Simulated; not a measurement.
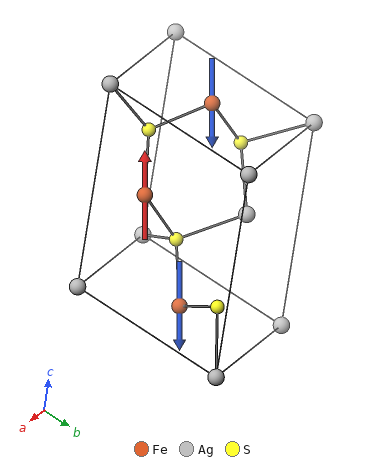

A ball-and-stick rendering, viewed slightly off an axis. Thin lines show the cell (the run's own, in a reduced setting), with boundary atoms drawn in all their periodic places. Arrows are the site magnetic moments above 0.25 μB (those induced on non-metal atoms are left out); longer means larger, and red and blue are up and down (without spin-orbit coupling the axis itself is arbitrary).

This is the lowest state found for FeAgS2. Theory: DFT, PAW plane waves, r2SCAN. Numerical settings: plane-wave cutoff 500 eV, k-points about 0.33 Å⁻¹ apart, Gaussian smearing of 0.083 eV, collinear spins.

### Read the magnetic state from the picture.

Antiferromagnetic (within this cell). Site moments: 1 Fe +3.4 μB and 1 Fe −3.4 μB. The net spin moment of the whole cell is 0.0 μB.

This is a structure as deposited in the Crystallography Open Database, scaled to 100.4 % of the listed volume, not relaxed. The program was used for an electronic-structure calculation on it.

Timing: the run behind this (8 atoms in its input) took 2.7 min on one thread of AMD EPYC 9R05 (Zen 5), with a peak memory of 1.9 GiB. Launch command: `dft run input.yaml --threads 1 --pin off --max-ram 2560MiB --backend cpu --events-out ev --progress --plain --runs-dir out`. The host was shared, and the program was a development build.
